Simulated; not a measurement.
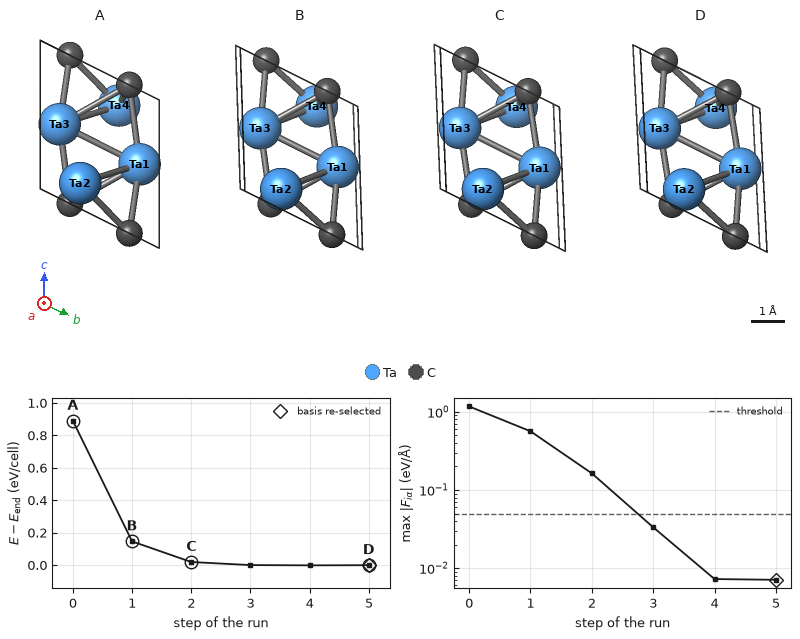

Frames of a relaxation of crystalline Ta$_{2}$C (a generated structure, set up in I4/mcm) (coarse preliminary run), marked on the history of the run. A ball-and-stick model of the cell of the calculation, seen along the a axis.

Case: Si → C on all its sites, cell and atoms relaxed.

Method: DFT r2SCAN, scalar-relativistic, plane waves, PAW. Settings: plane-wave cutoff 500 eV; k-point mesh 6 × 6 × 6; occupations gaussian; smearing width 0.1 eV; no spin polarisation; cell and atoms relaxed; force threshold 0.05 eV/Å; at most 60 steps.

> Describe the path.

The largest moves relative to the cell, 0.083 Å, are those of Ta atoms. C stays in place. The drawn cell changes as follows: a = b = c 4.770 → 4.659 Å (−2.3 %), α 104.5° → 107.4°, β 104.5° → 107.4°, γ 119.9° → 113.6°; the volume changes by −4.8 %. Near-neighbour distances that change, for instance: Ta–Ta 3.088 → 2.881 Å, Ta–Ta 3.059 → 3.193 Å, C–Ta 2.489 → 2.403 Å, Ta–Ta 2.783 → 2.811 Å. The space group stays I4/mcm (No. 140). The energy falls by 0.890 eV per cell of the calculation in 4 accepted moves (5 points after the start). The largest force component goes from 1.2 to 0.0071 eV/Å. Pressure: −12.49 GPa at the start and 0.08 GPa at the end. The SCF was repeated once at an unchanged geometry on a basis and grid sized afresh for the cell, which shifted the energy by 1.0 meV per cell of the calculation at most. From step 0 to 1: Ta atoms move most (0.12 Å), volume −7.0 %, energy −0.743 eV per cell of the calculation. From step 1 to 2: Ta atoms move most (0.02 Å), volume +2.7 %, energy −0.127 eV per cell of the calculation. From step 2 to 5: volume −0.3 %, energy −19.6 meV per cell of the calculation.

```
step  E − E(0), meV/atom  largest force component, eV/Å  pressure, GPa  volume, Å³/atom                      note
   0                0.00                         1.1762         -12.49           13.571                          
   1             -123.88                         0.5653           7.20           12.627                          
   2             -145.06                         0.1633          -1.03           12.967                          
   3             -148.21                         0.0333           0.95           12.880                          
   4             -148.49                         0.0072           0.08           12.924                          
   5             -148.32                         0.0071           0.08           12.924  same geometry, new basis
```

Run time: the r2SCAN cell relaxation behind this (6 atoms in its input) took 30 s (wall time) on 2 threads of Arm Neoverse V2, with a peak memory of 0.61 GiB. Launch command: `dft run input.yaml --threads 2 --pin off --max-ram 5120MiB --backend cpu --events-out ev --progress --plain --runs-dir out`. The host was shared, and the program was a development build.
